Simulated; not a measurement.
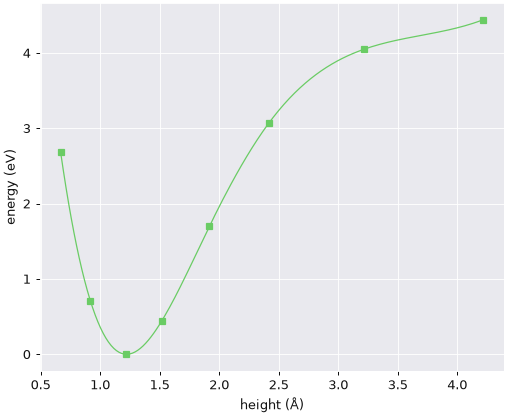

Plotted: energy against height for F lifted off a slab of content W₄C₄.

Starting cell:
```
CELL_PARAMETERS angstrom
2.89840 0.00000 0.00000
-1.44920 3.78100 0.00000
0.00000 0.00000 24.94440
ATOMIC_POSITIONS crystal
W 0.72036 0.44073 0.34076
C 0.00709 0.01418 0.35330
W 0.44073 0.88145 0.41601
C 0.72745 0.45490 0.42855
W 0.16071 0.32195 0.49182
C 0.44510 0.89103 0.50333
W 0.87611 0.75293 0.56564
C 0.18070 0.36178 0.57687
F 0.43070 0.86178 0.62569
```

Computed with an electronic-structure code: energy and normal force of an adatom against its height over the highest atom of the given rigid slab, above the lowest point of a coarse grid of places, energies count from that point, plane waves with PAW datasets, Γ-centred k mesh. Level: PBEsol, no spin polarisation.

- wave cutoff: 420 eV
- k mesh: 11×8×1
- occupations: Gaussian
- smearing width: 0.1 eV
- boundary: dipole corrected
- adsorbate: F

From this curve and the settings, what does the calculation give for the force along normal at the same points?

The force along normal goes from 10.6 eV/Å at height 0.668 Å to −0.2 eV/Å at 4.218 Å, not monotonically, with a low of −3.3 eV/Å at 1.918 Å, and changes sign near 1.2 Å.

| height (Å) | force along normal (eV/Å) |
| --- | --- |
| 0.668 | 10.6 |
| 0.918 | 5.2 |
| 1.218 | 0.0 |
| 1.518 | −2.6 |
| 1.918 | −3.3 |
| 2.418 | −2.0 |
| 3.218 | −0.7 |
| 4.218 | −0.2 |

Keep in mind: no spin polarisation, a magnetic state may lie lower; without spin the lifted atom lies too high; xc potential rough in thin density.

Wall times with 9 atoms in the input: PBEsol single point (7 runs), 23 to 64 s each; PBEsol relaxation, 2.2 min. They ran on 2 threads of Intel Xeon Platinum 8488C (Sapphire Rapids). Launch command: `dft run input.yaml --threads 2 --pin off --max-ram 5120MiB --backend cpu --events-out ev --progress --plain --runs-dir out`. This isn't a like-for-like benchmark. The hosts were shared, so the times are rough. The program was a development build.
